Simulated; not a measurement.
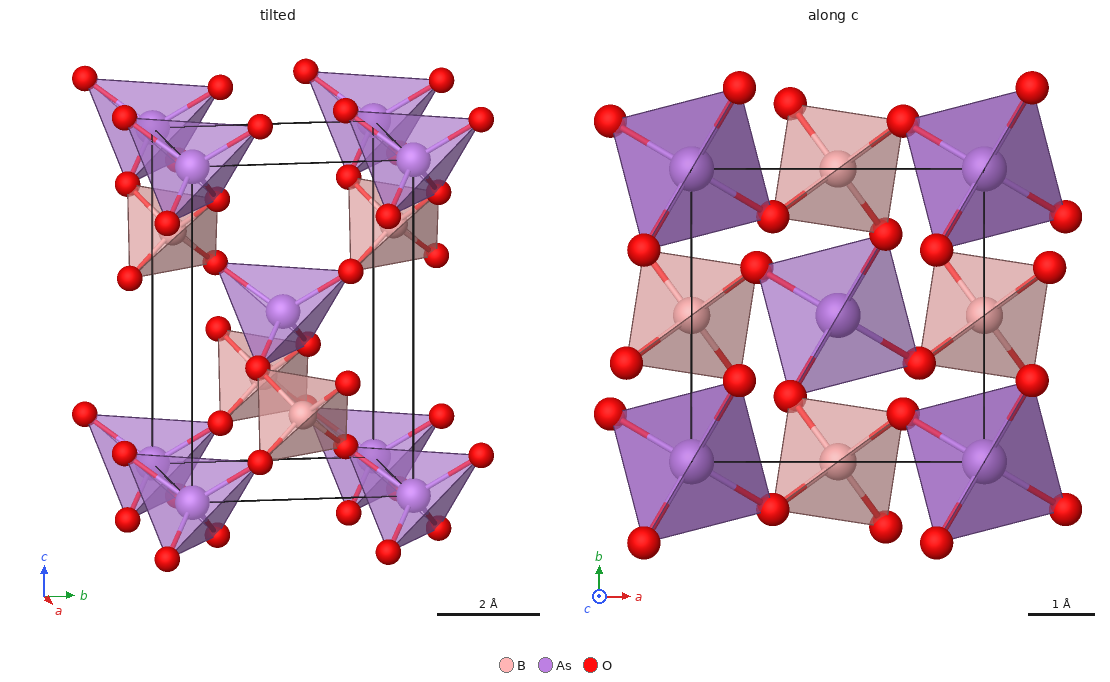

An orthographic polyhedral view of the structure, slightly off an axis and along the c axis. The conventional unit cell is outlined; an atom on or near a face, edge or corner is repeated at each equivalent position. Some neighbours outside the box are added. Cell: a = 4.44 Å, b = 4.44 Å, c = 6.74 Å, α = 90.00°, β = 90.00°, γ = 90.00°.

Starting structure: a structure as deposited in the Crystallography Open Database. Earlier steps of the study, as a rule a relaxation of our own, may have changed the cell and positions, so they can lie some per cent off the listed ones. It went into a calculation with the program.

### Notes on the structure:

The structure is one of BAsO4. It takes space group I-4 (No. 82) on a body-centred tetragonal lattice. Cell content 2 B, 2 As, 8 O; Z = 2. The polyhedra are AsO4 tetrahedra and BO4 tetrahedra; they share corners. B is coordinated by four O in a tetrahedral arrangement at about 1.5 Å. Each As atom has four O in a distorted tetrahedral arrangement at about 1.7 Å around it. The O atoms are each bonded to one B and one As in a bent arrangement (about 1.5 Å to B, 1.7 Å to As). The bonds build a three-dimensional framework.

Level of theory and settings: DFT LDA, scalar-relativistic, plane waves, PAW, a basis cut at 420 eV, k-points about 0.25 Å⁻¹ apart, Gaussian smearing of 0.02 eV, no spin polarisation.

### Metal or not?

An insulator at this level, with a gap of 4.72 eV, indirect.

### Predict the Bader charges.

B +2.36 e; As +2.75 e; O -1.28 e.

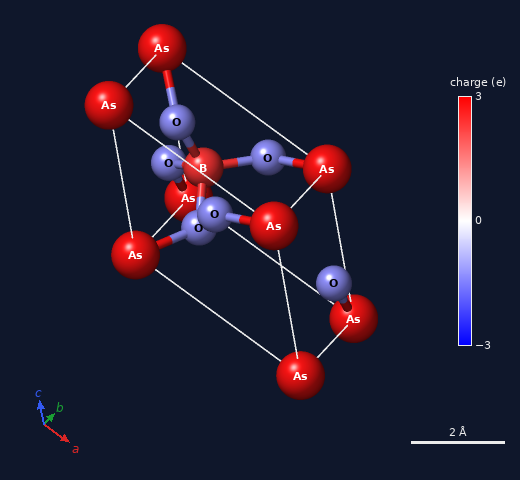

The atoms coloured by those charges. The run's cell of 6 atoms is drawn in a reduced setting, so axes and origin can differ from the first picture.

### Do the forces and the stress vanish for this geometry?

Yes. All forces vanish to within 0.01 eV/Å. The pressure is 0.0 GPa, close to zero.

Cost: a run of the LDA single point behind this (6 atoms in its input) needed 2.8 min of wall time on one thread of AMD EPYC 7R43 (Zen 3), with a peak memory of 0.61 GiB. Launch command: `dft run input.yaml --threads 1 --pin off --max-ram 2560MiB --backend cpu --events-out ev --progress --plain --runs-dir out`. The host was shared with other jobs. The program was a development build.
